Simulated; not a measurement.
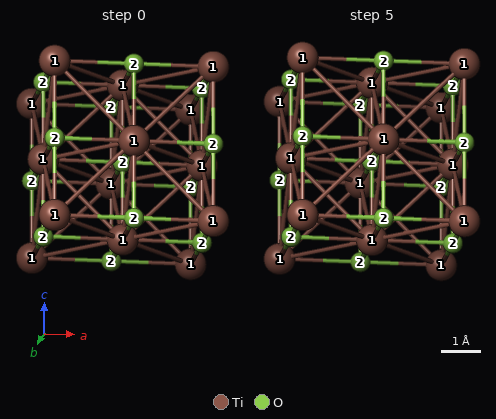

The structure of solid TiO (a generated structure, set up in Fm-3m) (coarse preliminary run) before (left) and after (right) a relaxation, at one scale.

Style: ball-and-stick. Shown: the conventional cell (4 times the calculation's cell), from a free direction. Lengths and directions refer to the drawn axes.

Case: N → O on all its sites, cell and atoms relaxed.

Method: DFT PBEsol, scalar-relativistic, plane waves, PAW.

The input:
```yaml
crystal:
  lattice:
    - [0.0, 2.0719917822, 2.0719917822]
    - [2.0719917822, 0.0, 2.0719917822]
    - [2.0719917822, 2.0719917822, 0.0]
  atoms:
    - { symbol: Ti, position: [0.0, 0.0, 0.0] }
    - { symbol: O, position: [0.5, 0.5, 0.5] }
basis:
  ecutwfc: 420
kpoints:
  mp_grid: { grid: [8, 8, 8] }
hamiltonian:
  xc: pbesol
scf:
  occupations: { method: gaussian, width: 0.1 }
output:
  forces: true
  stress: true
  eigenvalues: true
relax:
  adjacent_minimum: "off"
  f_tol: 0.05
  max_steps: 60
  cell: { stress_tol: 0.5 }
```

> Summarise the run.

No atom moves by more than 0.005 Å relative to the cell. Cell: a = b = c 4.144 → 4.225 Å (+2.0 %). Volume +6.0 %. Some distances before and after: Ti1–Ti1 2.930 → 2.988 Å, Ti1–O2 2.072 → 2.113 Å. The space group stays Fm-3m (No. 225). Over 3 accepted moves (5 points after the start) the energy falls by 25.9 meV per atom. All forces vanish by symmetry, so only the cell relaxes. The pressure goes from 16.40 to 0.04 GPa. At 2 points the geometry stayed and the basis and grid were re-selected for the new cell (energy shift of 2.9 meV per atom at most each time).

Cost: the PBEsol cell relaxation behind this (2 atoms in its input) needed 8.3 s of wall time on one thread (processor not recorded). The program was a development build.
